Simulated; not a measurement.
Geometry relaxation, with input and output: MoHS₄ (part 1 of 5)

System: MoHS₄ (slab, 6 atoms in the cell).
Method: DFT PBEsol, scalar-relativistic, plane waves, PAW, spin-polarised.

The structure derives from a Materials Project entry. The input holds or restrains some coordinates. It belongs to a series of runs on one base structure; here: H put at a hollow S-S-S site.

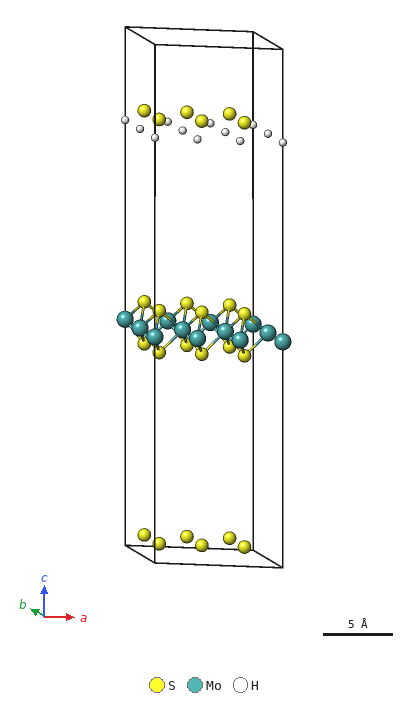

Fig. 1: The structure as given in the input (ball-and-stick view of the 3 × 2 repeat of the cell, with the vacuum cut short, seen slightly off an axis). An atom can appear more than once, as a periodic image.

Results in brief

| quantity | value |
| --- | --- |
| outcome | converged under the restraints of the input |
| electrons treated | 39 |
| free energy | −8452.0395 eV |
| work function, top face | 6.71 eV |
| work function, bottom face | 6.66 eV |
| Fermi energy | −3.287 eV |
| gap on the k-point mesh | none (metallic) |
| net moment of the cell | −0.42 μB |
| integrated absolute moment | 1.12 μB |
| final volume | 432.11 Å³ |
| work function (upper face) | 6.71 eV |
| largest force (length of the vector) at the end, held atoms and coordinates included | 0.002 eV/Å |
| hardware | 2 threads of Intel Xeon @ 2.50GHz (Skylake/Cascade Lake), 189 GiB of memory available, shared host |
| wall time | 19 min (CPU time 36 min) |
| peak memory | 1 GiB |

Notes

The electronic state found may not be the lowest one. Notes on the run: the exchange-correlation potential is rough where the density is thin.

Input file
```yaml
crystal:
  lattice:
    - [3.1415002725, 0.0, 0.0]
    - [-1.5707501363, 2.720619042, 0.0]
    - [0.0, 0.0, 50.5584351538]
  atoms:
    - { symbol: S, position: [0.3333333333, 0.6666666667, 0.168122292] }
    - { symbol: S, position: [0.3333333333, 0.6666666667, 0.4494033549] }
    - { symbol: Mo, position: [0.0, 0.0, 0.4802209068] }
    - { symbol: S, position: [0.3333333333, 0.6666666667, 0.5110384587] }
    - { symbol: S, position: [0.3333333333, 0.6666666667, 0.7923195216] }
    - { symbol: H, position: [0.0, 0.0, 0.7733315922], spin: 1.0 }
basis:
  ecutwfc: 420
kpoints:
  mp_grid: { grid: [9, 9, 1] }
hamiltonian:
  xc: pbesol
scf:
  occupations: { method: gaussian, width: 0.05 }
output:
  forces: true
  eigenvalues: true
  populations: true
  write_density: true
  write_potential: true
  elf: true
  volumetric_format: npy
magnetization:
  spin_polarized: true
relax:
  adjacent_minimum: "off"
  f_tol: 0.03
  max_steps: 70
  constraints: [{ sites: [0, 1] }]
efield:
  axis: 3
  dipole_correction: true
  ramp_width: 0.04
```

Command:
```bash
dft run input.yaml --threads 2 --pin off --max-ram 5120MiB --backend cpu --events-out ev --progress --plain --runs-dir out
```

The program's output
```
Engine: dft, x86_64-unknown-linux-gnu
Pseudopotentials: kind: paw
Pseudopotential: S, paw, valence charge 6, recommended cutoff 420 eV (normal), S.paw
Pseudopotential: Mo, paw, valence charge 14, recommended cutoff 420 eV (normal), Mo.paw
Pseudopotential: H, paw, valence charge 1, recommended cutoff 420 eV (normal), H.paw
Functional definition: PBEsol
  exchange = pbesol_x
  correlation = pbesol_c
Crystal: 6 atoms, lattice volume = 432.114 Å³
Basis set: ecut = 420 eV, 8377 PW (Γ), exchange–correlation on 48×48×720 points (8 copies of the dense FFT grid, shifted against one another)
Bands: 26, of which v1, the nominal top of the filled ones, is band 20 counted from 1 (19 counted from 0)
Symmetry: 6 space group operations
k-points: 12 of 81 (time reversal used)
Non-local potential: S, projectors of the file, l = 0: 2, l = 1: 2, l = 2: 2
Non-local potential: Mo, projectors of the file, l = 0: 3, l = 1: 2, l = 2: 2, l = 3: 1
Non-local potential: H, projectors of the file, l = 0: 2, l = 1: 1
PAW form: soft (Blöchl's): semilocal exchange-correlation on the pseudo side does not see the compensation charge
PAW frozen core: S, regenerated for the run's functional, and the local potential with it (the file was generated under x = pbe(κ = 0.804, μ = 0.2195149727645171), c = pbe(β = 0.06672455060314922))
PAW frozen core: Mo, regenerated for the run's functional, and the local potential with it (the file was generated under x = pbe(κ = 0.804, μ = 0.2195149727645171), c = pbe(β = 0.06672455060314922))
PAW one-centre angular grid: S, 110 points (default); XC on 64 Gauss nodes
PAW one-centre angular grid: Mo, 590 points (default); XC on 64 Gauss nodes
PAW one-centre angular grid: H, 110 points (default); XC on 64 Gauss nodes
Starting moments: Σ|m| = 1 μB on 1 of 6 sites
Initial wavefunctions: pseudopotential atomic-orbital guess
Functional: x = pbesol(κ = 0.804, μ = 0.12345679012345678), c = pbesol(β = 0.046)
```
